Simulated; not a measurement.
```xyz
8
Lattice="3.3498 0.0000 0.0000 0.0000 3.3498 0.0000 0.0000 0.0000 11.4802" Properties=species:S:1:pos:R:3 pbc="T T T"
Nb    0.0000    1.6749    5.7387
Nb    1.6749    0.0000   11.4788
Nb    0.0000    0.0000    2.8687
Nb    1.6749    1.6749    8.6088
P     0.0000    1.6749    0.9500
P     1.6749    0.0000    6.6901
P     1.6749    1.6749    3.8200
P     0.0000    0.0000    9.5602
```

Space group I4₁md; a cell that goes back to a database of computed crystals (as listed there, or changed since), not necessarily the ambient phase; computed pressure about −5 GPa in this cell.

Theory: Kohn-Sham DFT of a periodic cell, HSE06 form with a typed share of exact exchange, built-in PAW.

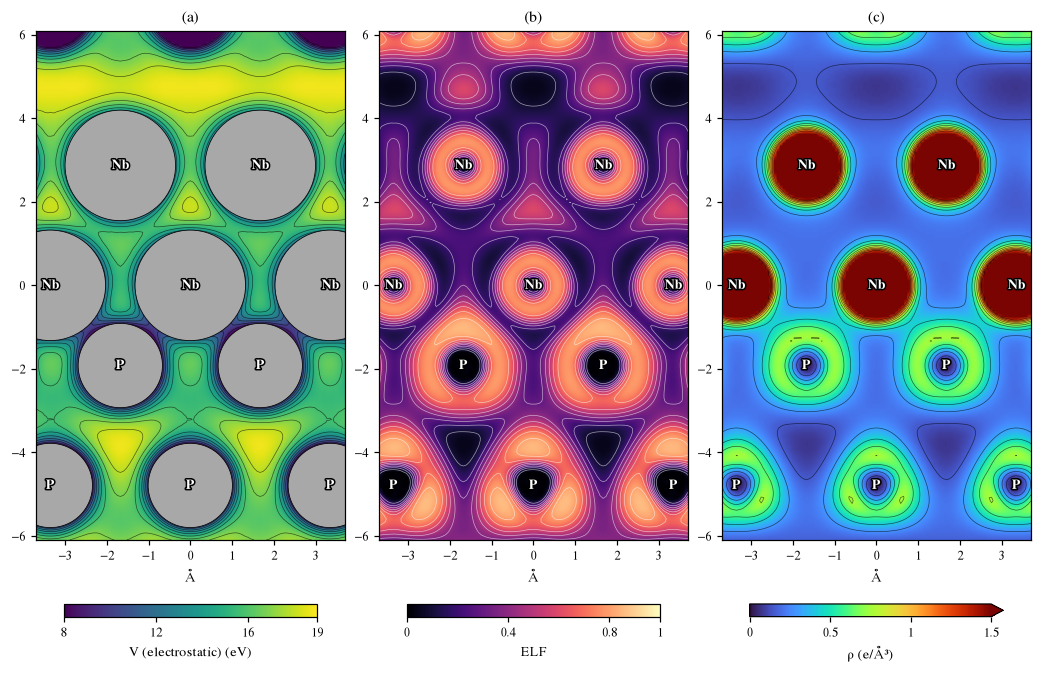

NbP. (a) electrostatic potential energy of an electron; (b) electron localisation function; (c) valence electron density on the (010) plane of the conventional cell. Grey discs cover the atomic cores in the potential map.

Core electrons are frozen (PAW), and the valence fields are smoothed inside the atomic spheres.

**Interpret the plot.**

- The plane passes through Nb and P nuclei.
- Nb–P (2.55 Å): ρ at the midpoint is about 0.43 e/Å³; the ELF peaks at about 0.80 in the valence shell of P, 0.8 Å from its nucleus, and is about 0.40 at the midpoint.
- Between the atoms the lowest density in this plane is 0.08 e/Å³.
- The features right at Nb lie inside the PAW spheres, where the map follows smoothed inner orbitals and isn't to be read closely.
- Outside the cores the potential energy rises away from the atoms and is highest about 2.0 Å from the nearest atoms; its zero is arbitrary.

Run time: the run behind this (4 atoms in its input) took 2.3 min of wall time on 2 threads of Intel Xeon at 2.7 GHz, with a peak memory of 2.7 GiB. The command was `dft run input.yaml --threads 2 --pin off --max-ram 5632MiB --backend cpu --events-out ev --progress --plain --runs-dir out`. The host was shared with other jobs. The program was a development build.
